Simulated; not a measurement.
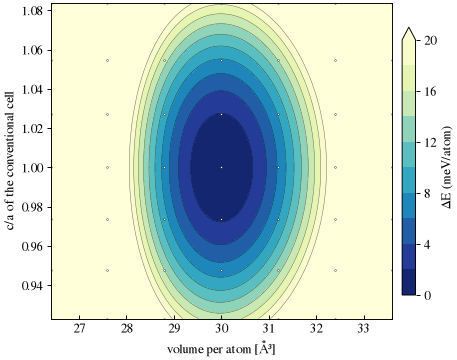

GaSb (F-43m, No. 216; 2 atoms in the cell). 
- The energy is mapped over volume and the cell's shape.
- Coordinates scanned: (1) volume per atom; (2) c/a of the conventional cell.
- Nothing is relaxed (symmetry fixes all fractional coordinates).
- The grid has 7 × 7 points.
- Points are written as (first, second).
- All energies are given in meV/atom relative to the lowest grid point.
- 22 points of the grid have a gap on the k-mesh.
- These are results of DFT PBE, scalar-relativistic, plane waves, PAW, not measurements. Settings: cutoff 420 eV, k-mesh 14×14×14, gaussian smearing 0.15 eV, no spin polarisation.

In the figure: filled contours, dots at the grid points, one colour for all values above the top of the scale. Between grid points the surface is interpolated.

Question: Estimate the position of the minimum and the force constants in these coordinates.

Answer: The interpolated minimum is at volume per atom ≈ 30.0 Å³, c/a of the conventional cell ≈ 1.000. The curvatures there are about 0.019 eV/(Å³)² and 10 eV, with a cross term of about 0 eV/Å³ (per cell of 2 atoms). Round the minimum the two coordinates are nearly uncoupled.

PAW datasets: the set soft_1.

Cost: the run behind this (2 atoms in its input) took 8.7 min on one thread of Intel Xeon 6975P-C (Granite Rapids). The command was `dft run input.yaml --threads 1 --pin off --max-ram 2048MiB --backend cpu --events-out ev --progress --plain --runs-dir out`. The host was shared, so the time is rough. The program was a development build.
